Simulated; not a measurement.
K$_{3}$Sr$_{3}$C$_{3}$O$_{8}$F$_{3}$: several calculations on one system

**1. Relaxation**

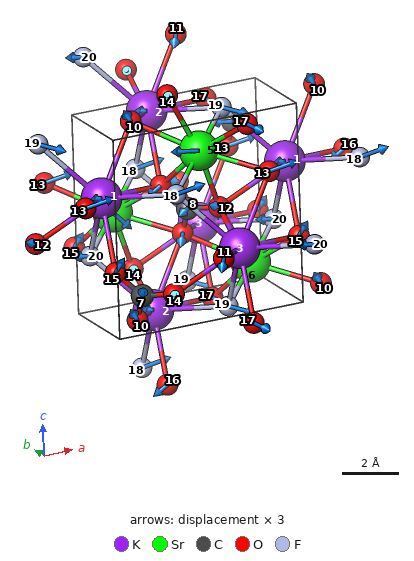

A relaxation of a defect cell of composition K3Sr3C3O8F3 (cell charge +2). The starting structure is drawn; blue arrows show the displacements, 3 times their true length.

Style: ball-and-stick. Shown: the cell of the calculation, slightly off an axis.

Case: O vacancy after atom 13 has jumped, atoms relaxed.

These are results of DFT PBE, scalar-relativistic, plane waves, PAW, not measurements. Set-up: plane-wave cutoff 420 eV; k-point mesh 3 × 3 × 3; occupations gaussian; smearing width 0.05 eV; no spin polarisation; atoms relaxed in a fixed cell; force threshold 0.02 eV/Å; at most 50 steps.

**What happened in the run?**

The largest moves, 0.41 Å, are those of F atoms. Largest moves by element: F 0.41 Å, Sr 0.39 Å, O 0.38 Å, C 0.31 Å, K 0.17 Å. The cell stays as it was. Among the contacts that change: O–Sr 2.672 → 3.345 Å, F–K 3.073 → 3.638 Å, K–Sr 3.886 → 3.579 Å, F–K 3.073 → 2.780 Å. Bond angles that change, for instance: O–C–O 120.0° → 178.5°, F–Sr–F 180.0° → 142.1°, Sr–O–C 95.1° → 130.0°. After 13 accepted moves (15 points after the start) the energy has fallen by 2.940 eV per cell of the calculation. The largest force component goes from 5.6 to 0.018 eV/Å. The line search rejected the trial steps at points 7, 12 of the run, counted from 0.

Limits of the set-up: the periodic images lie only 7.1 Å apart, so the values are limited by the cell's size; the cell is charged, on a uniform background, and energies carry no finite-size correction.

**2. Relaxation**

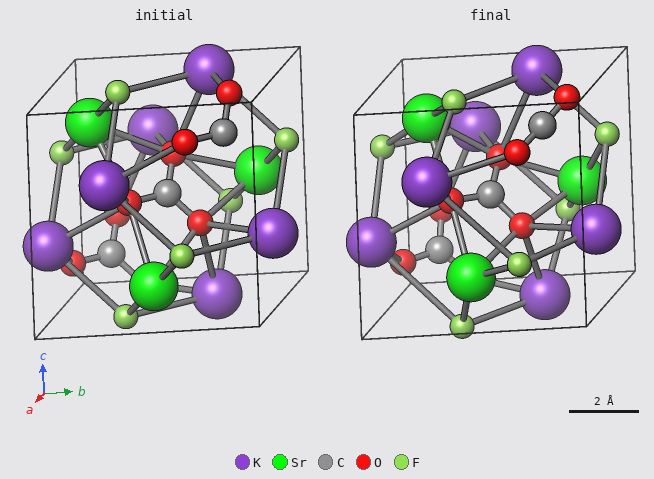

The structure of a defect cell of composition K3Sr3C3O8F3 (cell charge +2) before (left) and after (right) a relaxation, at one scale.

Style: ball-and-stick. Shown: the cell of the calculation, slightly off an axis.

Case: O vacancy, atoms relaxed.

Method: DFT PBE, scalar-relativistic, plane waves, PAW.

Input
```yaml
crystal:
  lattice:
    - [-5.3221511583, 0.0, 4.7563836458]
    - [2.6610755792, -4.6091181059, 4.7563836458]
    - [2.6610755791, 4.6091181059, 4.7563836458]
  atoms:
    - { symbol: K, position: [0.0, 0.3333333333, 0.6666666667] }
    - { symbol: K, position: [0.3333333333, 0.6666666667, 0.0] }
    - { symbol: K, position: [0.6666666667, 1.0, 0.3333333333] }
    - { symbol: Sr, position: [0.1666666667, 0.8333333333, 0.5] }
    - { symbol: Sr, position: [0.5, 0.1666666667, 0.8333333333] }
    - { symbol: Sr, position: [0.8333333333, 0.5, 0.1666666667] }
    - { symbol: C, position: [0.1666666667, 0.1666666667, 0.1666666667] }
    - { symbol: C, position: [0.5, 0.5, 0.5] }
    - { symbol: C, position: [0.8333333333, 0.8333333333, 0.8333333333] }
    - { symbol: O, position: [0.1666666667, 0.3075909634, 0.02574237] }
    - { symbol: O, position: [0.5, 0.6409242967, 0.3590757033] }
    - { symbol: O, position: [0.6409242967, 0.3590757033, 0.5] }
    - { symbol: O, position: [0.97425763, 0.6924090366, 0.8333333333] }
    - { symbol: O, position: [0.3075909634, 0.02574237, 0.1666666667] }
    - { symbol: O, position: [0.02574237, 0.1666666667, 0.3075909634] }
    - { symbol: O, position: [0.3590757033, 0.5, 0.6409242967] }
    - { symbol: O, position: [0.6924090366, 0.8333333333, 0.97425763] }
    - { symbol: F, position: [0.3333333333, 1.0, 0.6666666667] }
    - { symbol: F, position: [0.6666666667, 0.3333333333, 0.0] }
    - { symbol: F, position: [1.0, 0.6666666667, 0.3333333333] }
total_charge: 2
basis:
  ecutwfc: 420
kpoints:
  mp_grid: { grid: [3, 3, 3] }
hamiltonian:
  xc: pbe
scf:
  occupations: { method: gaussian, width: 0.05 }
output:
  forces: true
  stress: true
  eigenvalues: true
relax:
  adjacent_minimum: "off"
  f_tol: 0.02
  max_steps: 50
```

Launched with:
```bash
dft run input.yaml --threads 4 --pin off --max-ram 9216MiB --backend cpu --events-out ev --progress --plain --runs-dir out
```

Q: What changed between the two?

A: The largest moves, 0.41 Å, are those of F19 and F20. F20 goes along [−1 3 −3]. By element the largest moves are F 0.41 Å, Sr 0.39 Å, O 0.37 Å, C 0.32 Å, K 0.17 Å. The cell doesn't change. Near-neighbour distances that change, for instance: Sr6–O13 2.672 → 3.341 Å, K1–F20 3.073 → 3.630 Å, K1–Sr5 3.886 → 3.577 Å, K1–F19 3.073 → 2.778 Å. Among the angles between lasting bonds that change: O13–C9–O17 120.0° → 178.4°, F19–Sr6–F20 180.0° → 142.5°, Sr4–O13–C9 95.1° → 130.1°. Over 15 accepted moves (16 points after the start) the energy falls by 2.940 eV per cell of the calculation. The largest force component goes from 6.5 to 0.0055 eV/Å. The line search rejected the trial step at point 12 of the run, counted from 0.

Limits of the set-up: the periodic images lie only 7.1 Å apart, so the values are limited by the cell's size; the cell is charged, on a uniform background, and energies carry no finite-size correction.

**3. Vacancy jump**

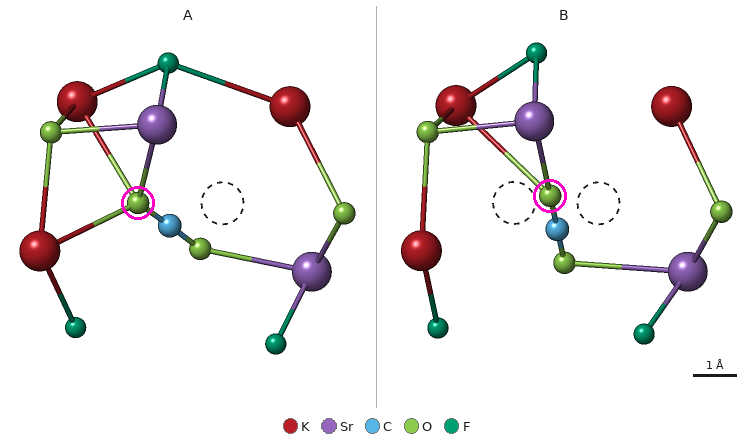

A vacancy jump of oxygen in KSrCO₃F (P-6m2 phase), in a cell of charge +2 (on a uniform background) with 20 atoms, whose images lie 7.1 Å apart. One frame is the relaxed vacancy; in the other the neighbouring O atom (ringed) was set half-way along its jump of 2.25 Å and all atoms were relaxed in the symmetry of that start. Dashed circles mark empty sites. The picture is a ball-and-stick view of the slice 3.8 Å thick through the jump, out to 4.3 Å from its middle, seen across the jump.

The calculation used DFT PBE, scalar-relativistic, plane waves, PAW. (plane-wave cutoff 420 eV; k-point mesh 3 × 3 × 3; occupations gaussian; smearing width 0.05 eV; no spin polarisation; atoms relaxed in a fixed cell; force threshold 0.02 eV/Å).

**What does the half-way point cost?**

Frame B is the half-way start after relaxation. It lies 0.05 eV above the relaxed vacancy. The atom stays half-way, bowed 0.24 Å off the straight line. The symmetry of the start was kept and can hold it there, so for a path with one hump at the middle this is the barrier or an upper bound to it. There it has 1 C as nearest neighbours, the closest at 1.17 Å. The gap on the mesh is 3.78 eV with the relaxed vacancy and 3.81 eV half-way.

Limits of the set-up: the periodic images lie only 7.1 Å apart, so the values are limited by the cell's size; the cell is charged, on a uniform background, and energies carry no finite-size correction.

Time and hardware: 3 of the runs behind this (PBE relaxation; inputs of 20 atoms) took 2.7 to 3.1 min of wall time each, on 4 threads of Arm Neoverse V2. The hosts were shared, so the times are rough. The program was a development build.
